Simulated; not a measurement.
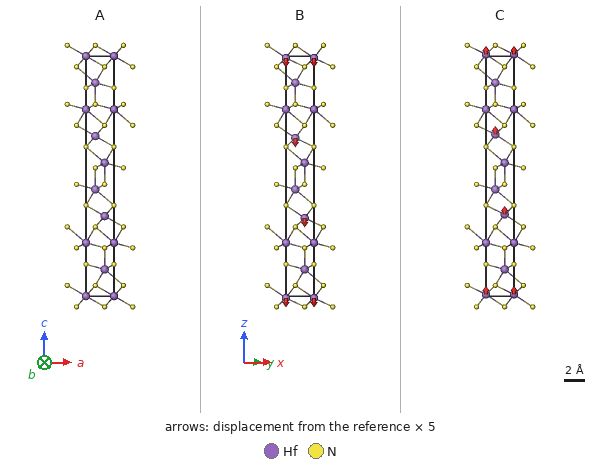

A crystal of Hf$_{3}$N$_{4}$ (R-3m): a Hf atom (one in each cell of 7 atoms) is moved along Cartesian [0 0 1], all else fixed. The picture is a ball-and-stick view of the conventional cell (3 times the calculation's cell), seen along the b axis. Red arrows: displacements from the reference. Lengths and directions refer to the drawn axes.

Theory: DFT r2SCAN, scalar-relativistic, plane waves, PAW. (plane-wave cutoff 500 eV; k-point mesh 12 × 12 × 12; occupations gaussian; smearing width 0.05 eV; no spin polarisation). Energies (free energies at the smearing named) are counted from the cell as listed in its source, which wasn't relaxed.

Question: Rank the frames from lowest to highest energy.

Answer: Lowest first: A (the displacement 0.00 Å, 0 meV/cell), C (the displacement 0.18 Å, 294 meV/cell), B (the displacement −0.20 Å, 363 meV/cell). Over the whole scan: of the computed points the lowest is at the displacement 0.00 Å, 0 meV/cell. The end points stand at 363 meV/cell (−0.20 Å) and 363 meV/cell (0.20 Å). A fit over the points gives a curvature at zero of about 18 eV/Å². The well is symmetric. The distortion takes the space group from R-3m to R3m.

Cost: 10 of the runs behind this (r2SCAN single point; inputs of 7 atoms) took 35 to 58 s of wall time each (median 56 s), on 2 threads of Intel Xeon Platinum 8488C (Sapphire Rapids). Launch command: `dft run input.yaml --threads 2 --pin off --max-ram 5120MiB --backend cpu --events-out ev --progress --plain --runs-dir out`. The hosts were shared, and the program was a development build.
